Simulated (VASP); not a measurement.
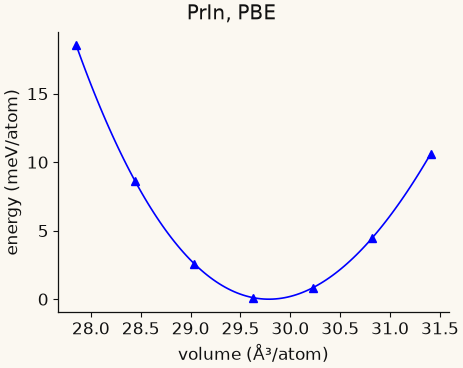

The plot gives the computed energy against volume for PrIn, space group Pm-3m (No. 221).

The given structure:
```
Pr In
1.0
     3.89873    0.00000    0.00000
     0.00000    3.89873    0.00000
     0.00000    0.00000    3.89873
Pr In
1 1
Direct
  0.50000 0.50000 0.50000
  0.00000 0.00000 0.00000
```

Computed with VASP 6.6.1: plane-wave DFT, collinear spins; energies at scaled volumes of the given cell, shape and fractions fixed, counted from the fit's minimum, third-order Birch-Murnaghan fit. Level: PBE, collinear spin.

- k mesh: 7×7×7
- occupations: Fermi–Dirac
- smearing width: 0.05 eV
- potentials: VASP PAW PBE potentials, recommended
- wave cutoff: 520 eV

This calculation gives: equilibrium volume 29.79 Å³/atom and bulk modulus 42.2 GPa.

Now In is replaced by Ag on all its sites, which gives PrAg in the same structure. Predict the effect.

The equilibrium volume falls from 29.79 to 26.87 Å³/atom (−10 %) and the bulk modulus rises from 42.2 to 43.5 GPa (+3.1 %).

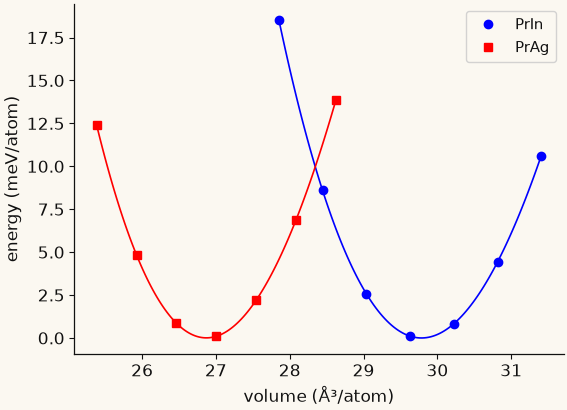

The two results together.

For both, limits of the calculation: may lie on a higher state.

V0 and the bulk modulus come from third-order Birch–Murnaghan fits.

Wall time of the runs with 2 atoms in the input: PBE equation of state (14 runs), 45 s to 6.4 min each; PBE single point (2 runs), 52 to 60 s each. They ran on one MPI rank of Intel Xeon Platinum 8559C (Emerald Rapids). Launch command: `mpirun -np 1 vasp_std > vasp.out`. This isn't a like-for-like benchmark. The hosts were shared with other jobs.
